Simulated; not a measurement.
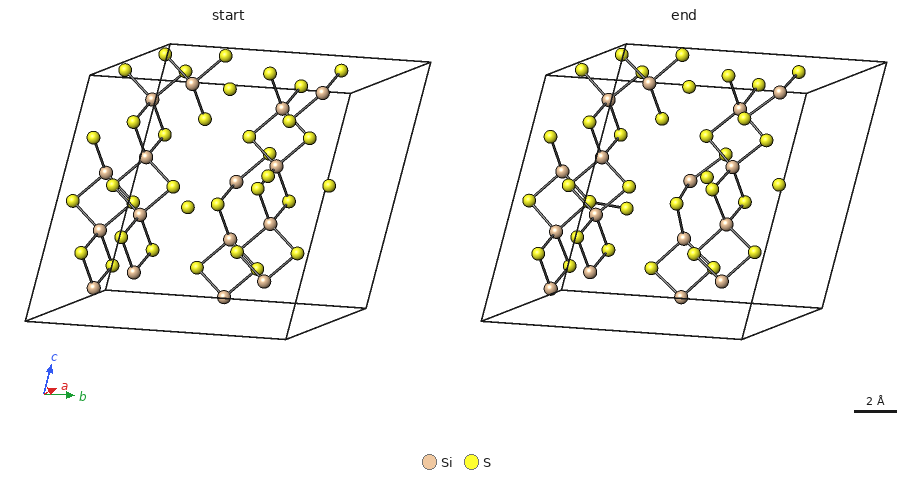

The structure of a defect cell of composition Si₁₆S₃₃ before (left) and after (right) a relaxation, at one scale.

Style: ball-and-stick. Shown: the cell of the calculation, reduced to other axes (origin shifted), from a free direction. Lengths and directions refer to the drawn axes.

Case: S interstitial, charge +0, atoms relaxed at the host's cell.

Theory: DFT PBE, scalar-relativistic, plane waves, PAW. Settings: plane-wave cutoff 420 eV; k-point mesh 2 × 2 × 2; occupations gaussian; smearing width 0.01 eV; no spin polarisation; atoms relaxed in a fixed cell; force threshold 0.025 eV/Å; at most 45 steps.

> Describe what moved and what it gained.

The run was cut off at its time limit before the relaxation converged, so the last structure is only a point on the way. The energy falls by 1.684 eV per cell of the calculation in 6 geometry steps. Largest force component: 1.1 eV/Å at the start, 0.35 eV/Å at the end. The atom that moves furthest is an S atom (0.90 Å roughly along [2 −3 −1]). By element the largest moves are S 0.90 Å, Si 0.22 Å. The cell stays as it was. Among the contacts that change: S–S 2.825 → 1.984 Å, S–Si 3.020 → 3.557 Å, S–S 2.860 → 3.344 Å, S–Si 2.149 → 2.248 Å. New near contacts form: S–S (2.82 → 1.98 Å). Among the angles between lasting bonds that change: S–Si–S 115.1° → 121.4°, Si–S–Si 81.2° → 85.9°, S–Si–S 114.9° → 110.9°. The run took 9.5 min on 4 threads of Arm Neoverse V1, with other jobs on the host, peak memory 4.3 GiB.
